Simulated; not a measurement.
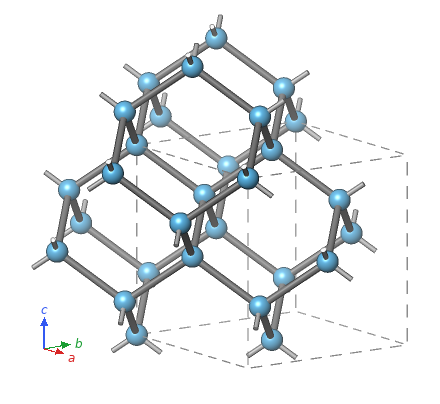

The picture shows a finite piece of the underlying net of a crystal structure, nodes on the atoms' positions. Nodes are coloured by topological kind. Edges to nodes outside the piece are drawn as stubs.

### What net is this?

A uninodal 4-connected, three-periodic net. It is the dia net, known from diamond, zinc blende and cristobalite.

### Give point symbol and coordination sequence.

6^6, sequence 4, 12, 24, 42, 64, 92.

Where the net comes from. BeS (space group F-43m, No. 216). Coordinates: a calculation's input that goes back to an entry of the Crystallography Open Database (an earlier step may have relaxed or displaced it). Bonds are taken as Be–S below 2.4 Å. Simplification: prune 0- and 1-connected atoms, fold 2-connected ones into links. Be and S are 4-connected nodes.

The calculation behind this (2 atoms in its input) took 1 s of wall time on 2 threads of Intel Xeon 6975P-C (Granite Rapids), with a peak memory of 0.29 GiB. The host was shared, so the time is rough. The program was a development build.
